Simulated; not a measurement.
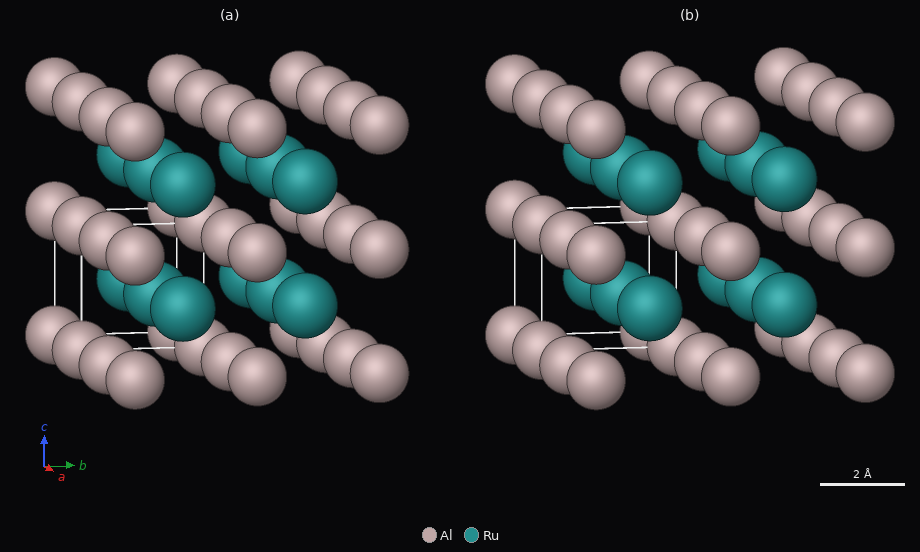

Left: a symmetric starting cell of AlRu. Right: the same structure after one change, at the same scale. The picture is a spheres-only view of the cell of the calculation, repeated 3 × 2 × 2 with one cell outlined, seen slightly off an axis.

These are results of DFT PBE, scalar-relativistic, plane waves, PAW, not measurements. Settings: plane-wave cutoff 420 eV; k-point mesh 12 × 12 × 12; occupations gaussian; smearing width 0.1 eV; no spin polarisation.

**What distinguishes the right structure from the left one?**

The cell is strained by +10.2 % along b and +1.2 % across it (volume +12.7 %), the atoms keeping their fractional coordinates. No relaxation follows. The starting cell wasn't computed here and needn't be at equilibrium, so pressure and forces aren't due to the change alone.

**What does the change do?**

The pressure is −16.7 GPa (not all of it need come from the change, since the unchanged cell can be under pressure at this level too). The principal stresses (compression positive) are −23.6 GPa along b and −13.3 GPa across it. All forces vanish by symmetry. Near-neighbour distances before and after: Ru–Ru 2.992 → 3.026 to 3.296 Å, Al–Ru 2.591 → 2.701 Å. The space group (tolerance 0.01 Å) goes from Pm-3m (No. 221) to P4/mmm (No. 123).

Cost: the PBE single point behind this (2 atoms in its input) took 11 s (wall time) on one thread (processor not recorded). Launch command: `dft run input.yaml --threads 1 --pin off --max-ram 1331MiB --backend cpu --events-out ev --progress --plain --runs-dir out`. The program was a development build.
